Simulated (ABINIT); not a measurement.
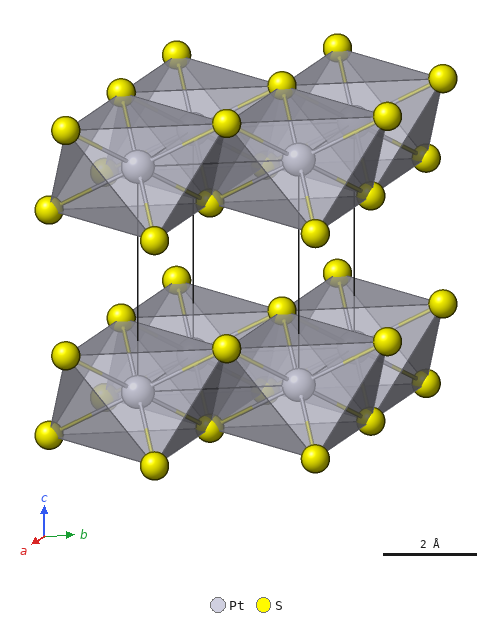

Fig. 1: The structure (polyhedral view of the cell of the calculation, seen slightly off an axis; polyhedra are completed across the faces of the cell). An atom can appear more than once, as a periodic image.

Single-point calculation of PtS2

The run: single-point calculation of PtS2 (3 atoms in the cell). Method and program: Kohn-Sham DFT of a periodic cell, LDA, PseudoDojo NC SR LDA v0.4.1 standard, no spin polarisation (ABINIT 10.8.3).

The structure derives from an entry of the Crystallography Open Database.

### What the program printed
```
.Version 10.8.3 of ABINIT
 Symmetries : space group P-3 m 1 (#164); Bravais hP (primitive hexag.)
================================================================================
 Values of the parameters that define the memory need of the present run
     intxc =       0    ionmov =       0      iscf =       7    lmnmax =       8
     lnmax =       8     mgfft =      54  mpssoang =       4    mqgrid =    3001
     natom =       3  nloc_mem =       1    nspden =       1   nspinor =       1
    nsppol =       1      nsym =      12    n1xccc =    2501    ntypat =       2
    occopt =       3   xclevel =       1
       mpw =        3676          nfft =       69984          nkpt =          28
================================================================================
================================================================================

--------------------------------------------------------------------------------
------------- Echo of variables that govern the present computation ------------
--------------------------------------------------------------------------------
 -outvars: echo values of preprocessed input variables --------
            acell      1.0000000000E+00  1.0000000000E+00  1.0000000000E+00 Bohr
              amu      1.95080000E+02  3.20660000E+01
             ecut      3.50000000E+01 Hartree
           enunit           2
              ixc           7
         kptrlatt        7    0    0      0    7    0      0    0    4
          kptrlen      3.80878080E+01
            natom           3
            nband          19
            ngfft          36      36      54
             nkpt          28
            nstep         100
             nsym          12
           ntypat           2
           occopt           3
        prtebands           0
           prteig           0
           prtelf           1
           prtpot           1
         prtvclmb           1
           prtvha           1
            prtwf           0
            rprim      6.6956776048E+00  0.0000000000E+00  0.0000000000E+00
                      -3.3478388024E+00  5.7986269013E+00  0.0000000000E+00
                       0.0000000000E+00  0.0000000000E+00  9.5219519968E+00
          spgroup         164
           tolvrs      1.00000000E-10
           tsmear      1.83747000E-03 Hartree
            typat      1  2  2
           xangst      0.0000000000E+00  0.0000000000E+00  0.0000000000E+00
                       1.7715999988E+00  1.0228337362E+00  3.8949923974E+00
                      -6.5562370303E-17  2.0456674724E+00  1.1438075992E+00
            xcart      0.0000000000E+00  0.0000000000E+00  0.0000000000E+00
                       3.3478388024E+00  1.9328756338E+00  7.3604688935E+00
                      -1.2389492404E-16  3.8657512675E+00  2.1614831033E+00
             xred      0.0000000000E+00  0.0000000000E+00  0.0000000000E+00
                       6.6666666667E-01  3.3333333333E-01  7.7300000000E-01
                       3.3333333333E-01  6.6666666667E-01  2.2700000000E-01
            znucl       78.00000   16.00000

================================================================================

 chkinp: Checking input parameters for consistency.

================================================================================
== DATASET  1 ==================================================================

--- !DatasetInfo
iteration_state: {dtset: 1, }
dimensions: {natom: 3, nkpt: 28, mband: 19, nsppol: 1, nspinor: 1, nspden: 1, mpw: 3676, }
cutoff_energies: {ecut:  35.0, pawecutdg:  -1.0, }
electrons: {nelect:   3.00000000E+01, charge:   0.00000000E+00, occopt:   3.00000000E+00, tsmear:   1.83747000E-03, }
meta: {optdriver: 0, ionmov: 0, optcell: 0, iscf: 7, paral_kgb: 0, }
...

 Exchange-correlation functional for the present dataset will be:
  LDA: Perdew-Wang 92 LSD fit to Ceperley-Alder data - ixc=7
  J.P.Perdew and Y.Wang, PRB 45, 13244 (1992)

 Real(R)+Recip(G) space primitive vectors, cartesian coordinates (Bohr,Bohr^-1):
 R(1)=  6.6956776  0.0000000  0.0000000  G(1)=  0.1493501  0.0862273  0.0000000
 R(2)= -3.3478388  5.7986269  0.0000000  G(2)=  0.0000000  0.1724546  0.0000000
 R(3)=  0.0000000  0.0000000  9.5219520  G(3)=  0.0000000  0.0000000  0.1050205
 Unit cell volume ucvol=  3.6969680E+02 bohr^3
 Angles (23,13,12)=  9.00000000E+01  9.00000000E+01  1.20000000E+02 degrees

 getcut: wavevector=  0.0000  0.0000  0.0000  ngfft=  36  36  54
         ecut(hartree)=     35.000   => boxcut(ratio)=   2.01887

--- Pseudopotential description ------------------------------------------------
- pspini: atom type   1  psp file is ./Pt.upf
12 -1012 3 -1 1340                            pspcod,pspxc,lmax,lloc,mmax
     nproj     2     2     2     2

- pspini: atom type   2  psp file is ./S.upf
12 -1012 2 -1 1132                            pspcod,pspxc,lmax,lloc,mmax
     nproj     2     2     2     0

   1.31476878E+03                                ecore*ucvol(ha*bohr**3)
--------------------------------------------------------------------------------

================================================================================

--- !BeginCycle
iteration_state: {dtset: 1, }
solver: {iscf: 7, nstep: 100, nline: 4, wfoptalg: 0, }
tolerances: {tolvrs: 1.00E-10, }
...

     iter   Etot(hartree)      deltaE(h)  residm     vres2
 ETOT  1  -152.53033490835    -1.525E+02 1.196E-01 1.151E+03
 ETOT  2  -152.35887001426     1.715E-01 1.602E-02 2.772E+03
 ETOT  3  -152.84656406179    -4.877E-01 8.943E-03 1.439E+01
 ETOT  4  -152.84866943182    -2.105E-03 2.163E-03 2.060E+00
 ETOT  5  -152.84889290232    -2.235E-04 9.307E-04 1.972E-01
 ETOT  6  -152.84892959813    -3.670E-05 6.770E-04 6.314E-03
 ETOT  7  -152.84893069956    -1.101E-06 3.163E-04 7.521E-05
 ETOT  8  -152.84893071997    -2.041E-08 2.137E-04 5.377E-06
 ETOT  9  -152.84893072098    -1.010E-09 9.978E-05 1.597E-07
 ETOT 10  -152.84893072099    -1.430E-11 8.102E-05 4.799E-09
 ETOT 11  -152.84893072099    -6.821E-13 3.053E-05 5.680E-11

 At SCF step   11       vres2   =  5.68E-11 < tolvrs=  1.00E-10 =>converged.

 Compute ELF
--------------------------------------------------------------------------------

 Compute kinetic energy density

 Compute gradient of the electron density
 Electron Localization Function (ELF) [min:0;max:1]
)     Maximum=    9.4885E-01  at reduced coord.    0.6667    0.3333    0.6111
)     Minimum=    2.8655E-08  at reduced coord.    0.3333    0.6667    0.2222
   Integrated=    1.3469E+02

--------------------------------------------------------------------------------
 End of ELF section

 Cartesian components of stress tensor (hartree/bohr^3)
  sigma(1 1)= -8.74131593E-05  sigma(3 2)=  0.00000000E+00
  sigma(2 2)= -8.74131593E-05  sigma(3 1)=  0.00000000E+00
  sigma(3 3)= -8.11869258E-05  sigma(2 1)=  0.00000000E+00

--- !ResultsGS
iteration_state: {dtset: 1, }
comment   : Summary of ground state results
lattice_vectors:
- [  6.6956776,   0.0000000,   0.0000000, ]
- [ -3.3478388,   5.7986269,   0.0000000, ]
- [  0.0000000,   0.0000000,   9.5219520, ]
lattice_lengths: [   6.69568,    6.69568,    9.52195, ]
lattice_angles: [ 90.000,  90.000, 120.000, ] # degrees, (23, 13, 12)
lattice_volume:   3.6969680E+02
convergence: {deltae: -6.821E-13, res2:  5.680E-11, residm:  3.053E-05, diffor: null, }
etotal    :  -1.52848931E+02
entropy   :   0.00000000E+00
fermie    :   2.90151981E-01
cartesian_stress_tensor: # hartree/bohr^3
- [ -8.74131593E-05,   0.00000000E+00,   0.00000000E+00, ]
- [  0.00000000E+00,  -8.74131593E-05,   0.00000000E+00, ]
- [  0.00000000E+00,   0.00000000E+00,  -8.11869258E-05, ]
pressure_GPa:   2.5107E+00
xred      :
- [  0.0000E+00,   0.0000E+00,   0.0000E+00, Pt]
- [  6.6667E-01,   3.3333E-01,   7.7300E-01,  S]
- [  3.3333E-01,   6.6667E-01,   2.2700E-01,  S]
cartesian_forces: # hartree/bohr
- [ -2.68097857E-29,   9.34198976E-46,   1.15648232E-18, ]
- [ -2.68097857E-29,   2.32179555E-29,  -1.53172021E-02, ]
- [  5.36195714E-29,  -2.32179555E-29,   1.53172021E-02, ]
force_length_stats: {min:   1.15648232E-18, max:   1.53172021E-02, mean:   1.02114681E-02, }
...

 Integrated electronic density in atomic spheres:
 ------------------------------------------------
 Atom  Sphere_radius  Integrated_density
    1        2.00000         14.49599327
    2        2.00000          3.90412517
    3        2.00000          3.90412517
================================================================================

 ----iterations are completed or convergence reached----

 Mean square residual over all n,k,spin=   11.497E-08; max=  30.530E-06
 reduced coordinates (array xred) for    3 atoms
       0.000000000000      0.000000000000      0.000000000000
       0.666666666667      0.333333333333      0.773000000000
       0.333333333333      0.666666666667      0.227000000000
 rms dE/dt=  6.8754E-02; max dE/dt=  1.4585E-01; dE/dt below (all hartree)
    1       0.000000000000      0.000000000000      0.000000000000
    2       0.000000000000     -0.000000000000      0.145849663363
    3      -0.000000000000      0.000000000000     -0.145849663363

 cartesian coordinates (angstrom) at end:
    1      0.00000000000000     0.00000000000000     0.00000000000000
    2      1.77159999880500     1.02283373620511     3.89499239737218
    3     -0.00000000000000     2.04566747241022     1.14380759922831

 cartesian forces (hartree/bohr) at end:
    1     -0.00000000000000     0.00000000000000     0.00000000000000
    2     -0.00000000000000     0.00000000000000    -0.01531720212541
    3      0.00000000000000    -0.00000000000000     0.01531720212541
 frms,max,avg= 7.2205983E-03 1.5317202E-02   0.000E+00  0.000E+00  0.000E+00 h/b

 cartesian forces (eV/Angstrom) at end:
    1     -0.00000000000000     0.00000000000000     0.00000000000000
    2     -0.00000000000000     0.00000000000000    -0.78764220177574
    3      0.00000000000000    -0.00000000000000     0.78764220177574
 frms,max,avg= 3.7129809E-01 7.8764220E-01   0.000E+00  0.000E+00  0.000E+00 e/A
 length scales=  1.000000000000  1.000000000000  1.000000000000 bohr
              =  0.529177210544  0.529177210544  0.529177210544 angstroms
 Fermi (or HOMO) energy (hartree) =   0.29015   Average Vxc (hartree)=  -0.41596
 Eigenvalues (hartree) for nkpt=  28  k points:
 kpt#   1, nband= 19, wtk=  0.00510, kpt=  0.0000  0.0000  0.0000 (reduced coord)
  -3.38858   -1.70192   -1.70192   -1.69541   -0.29399   -0.17262    0.01738    0.01738
   0.02230    0.13043    0.13043    0.21150    0.23607    0.23607    0.27318    0.36698
   0.36698    0.44760    0.47919
      occupation numbers for kpt#   1
   2.00000    2.00000    2.00000    2.00000    2.00000    2.00000    2.00000    2.00000
   2.00000    2.00000    2.00000    2.00000    2.00000    2.00000    1.99981    0.00000
   0.00000    0.00000    0.00000
 prteigrs : prtvol=0 or 1, do not print more k-points.

 Fermi (or HOMO) energy (eV) =   7.89544   Average Vxc (eV)= -11.31879
 Eigenvalues (   eV  ) for nkpt=  28  k points:
 kpt#   1, nband= 19, wtk=  0.00510, kpt=  0.0000  0.0000  0.0000 (reduced coord)
 -92.20798  -46.31169  -46.31169  -46.13448   -8.00000   -4.69713    0.47300    0.47300
   0.60678    3.54916    3.54916    5.75530    6.42369    6.42369    7.43348    9.98609
   9.98609   12.17989   13.03937
 prteigrs : prtvol=0 or 1, do not print more k-points.

--- !EnergyTerms
iteration_state     : {dtset: 1, }
comment             : Components of total free energy in Hartree
kinetic             :  4.50187091220481E+01
hartree             :  4.46934792930106E+01
xc                  : -3.00243488874105E+01
Ewald energy        : -8.93083635253723E+01
psp_core            :  3.55634345545779E+00
local_psp           : -1.37723583389159E+02
non_local_psp       :  1.09388353840807E+01
internal            : -1.52848928547344E+02
'-kT*entropy'       : -2.17364671959518E-06
total_energy        : -1.52848930720991E+02
total_energy_eV     : -4.15923129113408E+03
band_energy         : -1.55703237834407E+01
...

 Cartesian components of stress tensor (hartree/bohr^3)
  sigma(1 1)= -8.74131593E-05  sigma(3 2)=  0.00000000E+00
  sigma(2 2)= -8.74131593E-05  sigma(3 1)=  0.00000000E+00
  sigma(3 3)= -8.11869258E-05  sigma(2 1)=  0.00000000E+00

-Cartesian components of stress tensor (GPa)         [Pressure=  2.5107E+00 GPa]
- sigma(1 1)= -2.57178394E+00  sigma(3 2)=  0.00000000E+00
- sigma(2 2)= -2.57178394E+00  sigma(3 1)=  0.00000000E+00
- sigma(3 3)= -2.38860182E+00  sigma(2 1)=  0.00000000E+00

== END DATASET(S) ==============================================================
================================================================================

 -outvars: echo values of variables after computation  --------
            acell      1.0000000000E+00  1.0000000000E+00  1.0000000000E+00 Bohr
           etotal     -1.5284893072E+02
            fcart     -2.6809785676E-29  9.3419897622E-46  1.1564823173E-18
                      -2.6809785676E-29  2.3217955466E-29 -1.5317202125E-02
                       5.3619571353E-29 -2.3217955466E-29  1.5317202125E-02
            rprim      6.6956776048E+00  0.0000000000E+00  0.0000000000E+00
                      -3.3478388024E+00  5.7986269013E+00  0.0000000000E+00
                       0.0000000000E+00  0.0000000000E+00  9.5219519968E+00
           strten     -8.7413159287E-05 -8.7413159263E-05 -8.1186925776E-05
                       0.0000000000E+00  0.0000000000E+00  0.0000000000E+00
           xangst      0.0000000000E+00  0.0000000000E+00  0.0000000000E+00
                       1.7715999988E+00  1.0228337362E+00  3.8949923974E+00
                      -6.5562370303E-17  2.0456674724E+00  1.1438075992E+00
             xred      0.0000000000E+00  0.0000000000E+00  0.0000000000E+00
                       6.6666666667E-01  3.3333333333E-01  7.7300000000E-01
                       3.3333333333E-01  6.6666666667E-01  2.2700000000E-01
 Calculation completed.
```

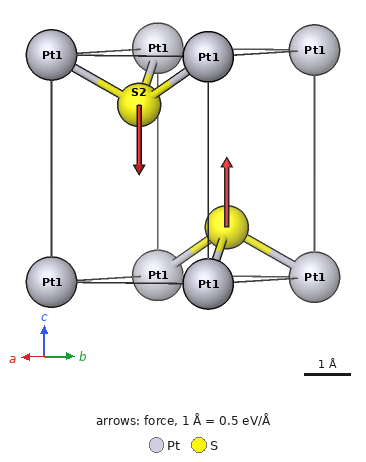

Fig. 2: Forces on the atoms as red arrows (ball-and-stick view of the cell of the calculation, seen at an oblique angle; atoms are numbered from 1 in the order of the input). The largest act on S2, S3 (0.79 eV/Å). The geometry is not a stationary point of this energy.

The run was set up as follows.

### The input
```
# Pseudopotentials
pp_dirpath "./"
pseudos "Pt.upf, S.upf"

# Structure
acell 3*1.0
rprim
     6.6956776048     0.0000000000     0.0000000000
    -3.3478388024     5.7986269013     0.0000000000
     0.0000000000     0.0000000000     9.5219519968
ntypat 2
znucl 78 16
natom 3
typat 1 2 2
xred
     0.0000000000     0.0000000000     0.0000000000
     0.6666666667     0.3333333333     0.7730000000
     0.3333333333     0.6666666667     0.2270000000

# Plane-wave basis
ecut 35.0

# k points
kptopt 1
ngkpt 7 7 4
nshiftk 1
shiftk 0.0 0.0 0.0

# Exchange and correlation
ixc 7

# Bands and occupations
nband 19
occopt 3
tsmear 0.00183747

# SCF cycle
nstep 100
tolvrs 1.0e-10

# Output
iomode 3
prtwf 0
prteig 0
prtebands 0
enunit 2
prtden 1
prtvha 1
prtvclmb 1
prtpot 1
prtelf 1
```

Launched with:
```bash
abinit run.abi > log 2>&1
```

### Summary

| quantity | value |
| --- | --- |
| outcome | converged |
| space group (tolerance 0.01 Å) | P-3m1 (164) |
| electrons treated | 30 |
| free energy | −4159.2313 eV |
| Fermi energy | 7.895 eV |
| gap on the k-point mesh | 0.72 eV |
| pressure | 2.51 GPa |
| largest force (length of the vector) | 0.788 eV/Å |
| hardware | 1 thread of Arm Neoverse V2, 24 GiB of memory available, shared host |
| wall time | 60 s |
| peak memory | 0.09 GiB |

### Notes

Points of doubt noted for this run: cutoff too low for stress. Spin–orbit coupling is left out, which matters for Pt.
